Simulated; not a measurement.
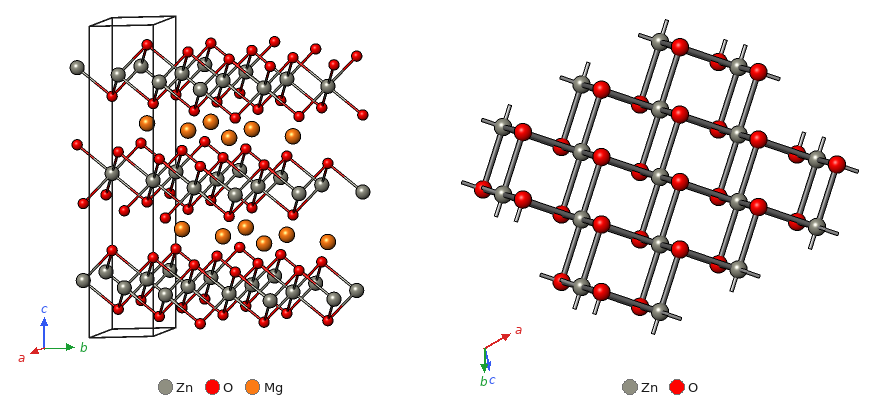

Left: the structure. Right: its underlying net. Nodes are coloured by element. One layer is drawn. Short stubs are edges that leave the cut-out.

MgZnO2 (space group R-3m, No. 166). Coordinates: coordinates from a relaxation with DFT, PBE, plane waves, PAW.

Bonds are taken as O–Zn below 2.4 Å; Mg is left out of the net, as the electropositive filling of the structure. Simplification: prune 0- and 1-connected atoms, fold 2-connected ones into links.

The result is a binodal (3,6)-connected, two-periodic (layers) net: O is a 3-connected node; Zn is a 6-connected node, in the ratio 2:1. It is the kgd net, known from the layers of CdI2 (1T type). The layers lie parallel to (001).

| node | links | point symbol | coordination sequence |
| --- | --- | --- | --- |
| O | 3 | 4^3 | 3 12 9 24 15 36 21 48 |
| Zn | 6 | 4^6.6^6.8^3 | 6 6 18 12 30 18 42 24 |

Timing: a run of the PBE relaxation behind this (4 atoms in its input) took 3.1 s of wall time on 2 threads of AMD EPYC 9R45 (Zen 5), with a peak memory of 0.44 GiB. The host was shared with other jobs. The program was a development build.
